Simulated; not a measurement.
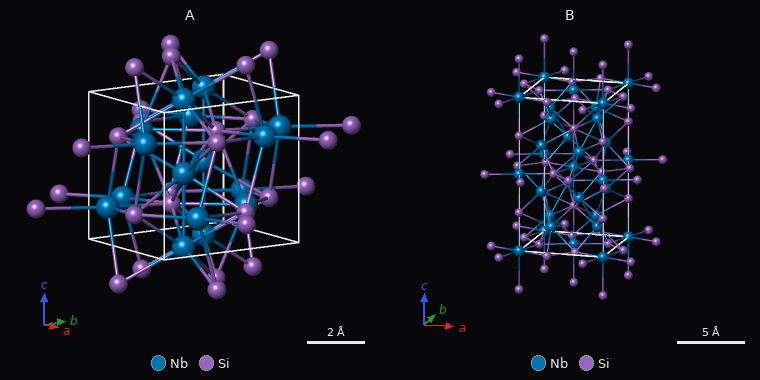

Two structures of Nb$_{5}$Si$_{3}$, each relaxed to rest (conventional cells in solid outline, small ones repeated, not to one scale). Method: DFT PBE, scalar-relativistic, plane waves, PAW, without spin polarisation.

> What are A and B?

A: 16 atoms a cell on a primitive hexagonal lattice, P6_3/mcm. B: 32 atoms a cell on a body-centred tetragonal lattice, I4/mcm.

> Compare their energies: which is lower?

B is lower, by 92 meV/atom at this level of theory (energies at zero smearing). Volumes: A 16.4, B 16.2 Å³/atom.

Of two timed runs behind this (PBE cell relaxation), the shorter needed 6.5 min of wall time and the longer 8.3 min, on one thread of Arm Neoverse V1. Shared hosts; development build.
